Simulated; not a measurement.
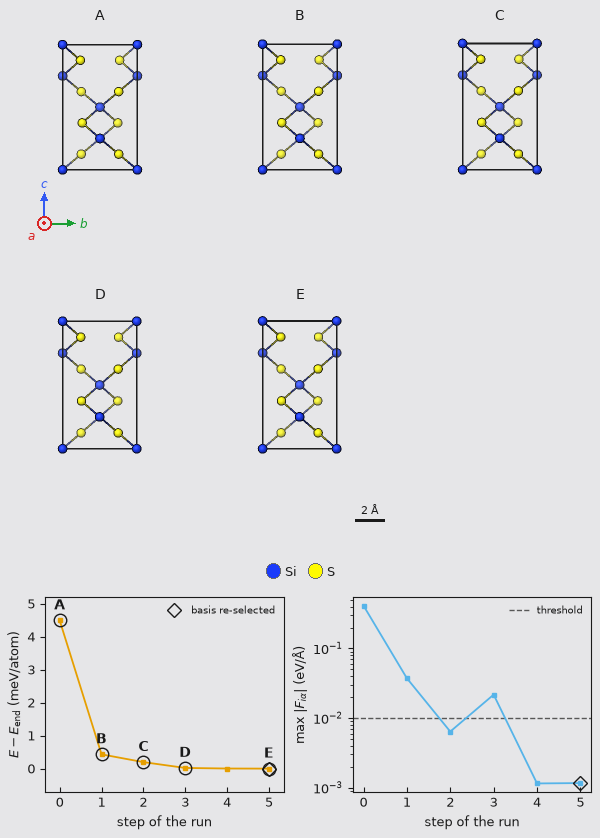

Frames of a relaxation of a crystal of SiS2 (set up in I-42d), marked on the history of the run. A ball-and-stick model of the conventional cell (2 times the calculation's cell), seen along the a axis. Lengths and directions refer to the drawn axes.

Case: volume × 0.88, shape and atoms relaxed.

Theory: DFT r2SCAN, scalar-relativistic, plane waves, PAW.

The input:
```yaml
crystal:
  lattice:
    - [-2.6033941089, 2.6033941089, 4.3537371725]
    - [2.6033941089, -2.6033941089, 4.3537371725]
    - [2.6033941089, 2.6033941089, -4.3537371725]
  atoms:
    - { symbol: Si, position: [0.0, 0.0, 0.0] }
    - { symbol: Si, position: [0.75, 0.25, 0.5] }
    - { symbol: S, position: [0.375, 0.36259529, 0.48759529] }
    - { symbol: S, position: [0.63740471, 0.125, 0.01240471] }
    - { symbol: S, position: [0.875, 0.88740471, 0.51240471] }
    - { symbol: S, position: [0.11259529, 0.625, 0.98759529] }
basis:
  ecutwfc: 500
kpoints:
  mp_grid: { grid: [6, 6, 6] }
hamiltonian:
  xc: r2scan
scf:
  occupations: { method: gaussian, width: 0.02 }
output:
  forces: true
  stress: true
  eigenvalues: true
relax:
  adjacent_minimum: "off"
  f_tol: 0.01
  max_steps: 30
  cell: { stress_tol: 0.1, fix: [volume] }
```

Command:
```bash
dft run input.yaml --threads 2 --pin off --max-ram 5120MiB --backend cpu --events-out ev --progress --plain --runs-dir out
```

What happens along the run?

After 4 accepted moves (5 points after the start) the energy has fallen by 4.5 meV per atom. Largest force component: 0.41 eV/Å at the start, 0.0012 eV/Å at the end. The pressure goes from 6.89 to 4.69 GPa. The SCF was repeated once at an unchanged geometry on a basis and grid sized afresh for the cell, which shifted the energy by less than 0.05 meV per atom at most. The largest moves relative to the cell, 0.038 Å, are those of S3, S4, S5 and S6. S6 goes along +b. Si stays in place. The drawn cell changes at constant volume: a = b 5.207 → 5.153 Å (−1.0 %), c 8.707 → 8.892 Å (+2.1 %). Some distances before and after: Si1–S3 2.100 → 2.118 Å. The space group stays I-42d (No. 122). The run took 39 s on 2 threads of Oxide Virtual Turin-like Processor (Zen 5) (shared host), peak memory 0.78 GiB. From step 0 to 1: S atoms move most (0.03 Å), energy −4.1 meV per atom. From step 1 to 2: energy −0.2 meV per atom. From step 2 to 3: energy −0.2 meV per atom. From step 3 to 5: energy 0.0 meV per atom.

```json
{"step": "0", "E − E(0), meV/atom": "0.00", "largest force component, eV/Å": "0.4122", "pressure, GPa": "6.89", "note": ""}
{"step": "1", "E − E(0), meV/atom": "-4.06", "largest force component, eV/Å": "0.0373", "pressure, GPa": "5.09", "note": ""}
{"step": "2", "E − E(0), meV/atom": "-4.29", "largest force component, eV/Å": "0.0064", "pressure, GPa": "4.82", "note": ""}
{"step": "3", "E − E(0), meV/atom": "-4.47", "largest force component, eV/Å": "0.0217", "pressure, GPa": "4.62", "note": ""}
{"step": "4", "E − E(0), meV/atom": "-4.49", "largest force component, eV/Å": "0.0011", "pressure, GPa": "4.69", "note": ""}
{"step": "5", "E − E(0), meV/atom": "-4.49", "largest force component, eV/Å": "0.0012", "pressure, GPa": "4.69", "note": "same geometry, new basis"}
```
